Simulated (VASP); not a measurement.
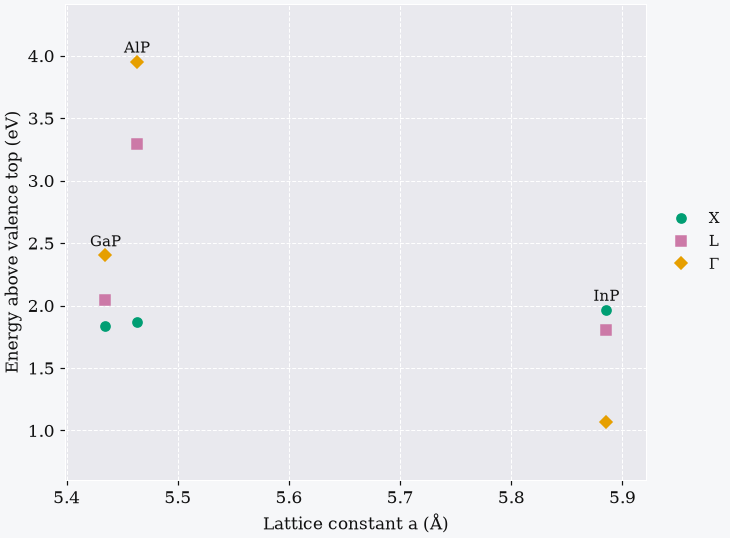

Lowest conduction level at each named k point, counted from the valence-band top at Γ, for three zincblende crystals against the lattice constant, each in the cell that this method relaxed. All by VASP with r2SCAN+rVV10, without spin-orbit coupling, no moments; potentials: VASP PAW PBE potentials, release 64 (Ga_d, P) (GaP); VASP PAW PBE potentials, release 64 (Al, P) (AlP); VASP PAW PBE potentials, release 64 (In_d, P) (InP).

Q: How does the value at Γ change from Al to In?

A: AlP 3.95, GaP 2.40 and InP 1.07 eV: it falls at each step to the heavier element.

Q: With the valence top at Γ, which of these have their lowest conduction level there too?

A: InP (direct among these points); GaP has it at X and AlP has it at X.

| compound | a (Å) | k mesh | X (eV) | L (eV) | Γ (eV) |
| --- | --- | --- | --- | --- | --- |
| GaP | 5.435 | 10×10×10 | 1.84 | 2.04 | 2.40 |
| AlP | 5.463 | 8×8×8 | 1.86 | 3.29 | 3.95 |
| InP | 5.886 | 8×8×8 | 1.97 | 1.80 | 1.07 |

The PAW data sets were made with another functional. LDA, GGA and most meta-GGA functionals understate gaps. The cell was derived from a database entry in an earlier step, so it needn't be the measured one. GaP: measured GaP has its conduction bottom near X; the order of its valleys hangs on the functional and the volume. InP: spin-orbit coupling is left out, which matters for In.

Run times: 3 timed runs behind this (inputs of 2 atoms) took 4.2 to 10 min of wall time each, on one MPI rank of various Intel Xeon processors. Launch command: `mpirun -np 1 vasp_std > vasp.out`. The hosts were shared with other jobs, which can slow a run.
